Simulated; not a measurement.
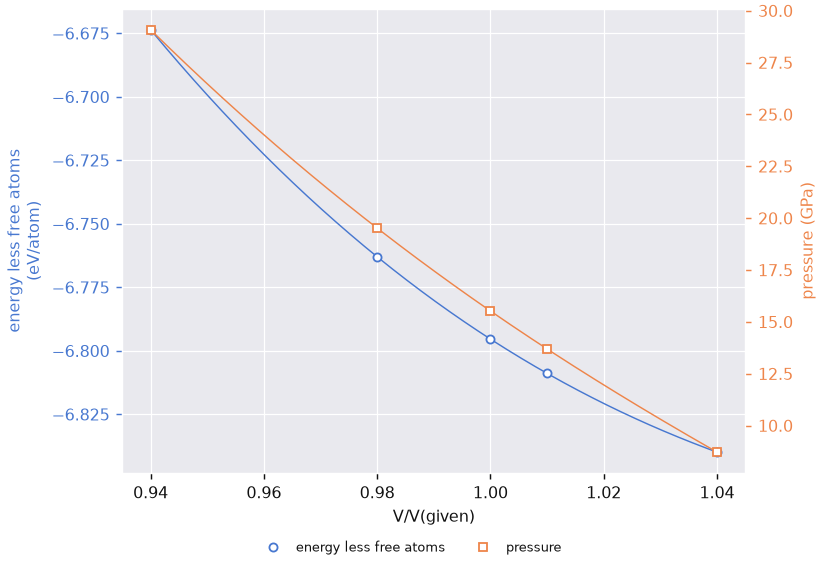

The picture above shows the energy less free atoms and pressure against V/V(given) for TaF₃, space group Pm-3m (No. 221).

The given structure:
```
CELL_PARAMETERS angstrom
3.90120 0.00000 0.00000
0.00000 3.90120 0.00000
0.00000 0.00000 3.90120
ATOMIC_POSITIONS crystal
Ta 0.00000 0.00000 0.00000
F 0.50000 0.00000 0.00000
F 0.00000 0.50000 0.00000
F 0.00000 0.00000 0.50000
```

Computed with an electronic-structure code: periodic Kohn-Sham DFT of a crystal at fixed atoms, scaled to the stated factor times the given cell; pressure positive in compression, energy less spherical unpolarised free atoms. Level: LDA.

method all-electron LAPW; relativity scalar; k mesh 7×7×7; occupations Fermi–Dirac; smearing width 0.03 eV; basis error target 1 (meV/atom); nucleus Gaussian.

V(given) is 14.84 Å³/atom.

**Read off the course of the energy less free atoms.**

It falls from −6.6736 eV/atom at V/V(given) 0.94 to −6.8399 eV/atom at 1.04.

**How does the pressure vary with V/V(given)?**

It falls from 29.1 GPa at V/V(given) 0.94 to 8.7 GPa at 1.04.

Limits of the calculation: no spin-orbit coupling on heavy atoms; the volumes run don't bracket the minimum of the energy, so any equilibrium value is extrapolated.

Run times: 5 timed runs behind this (inputs of 4 atoms) took 15 to 25 s of wall time each (median 16 s), on one thread of AMD EPYC 9R45 (Zen 5). Launch command: `dft run input.yaml --threads 1 --pin off --max-ram 4096MiB --backend cpu --events-out ev --progress --plain --runs-dir out`. The hosts were shared, so the times are rough. The program was a development build.
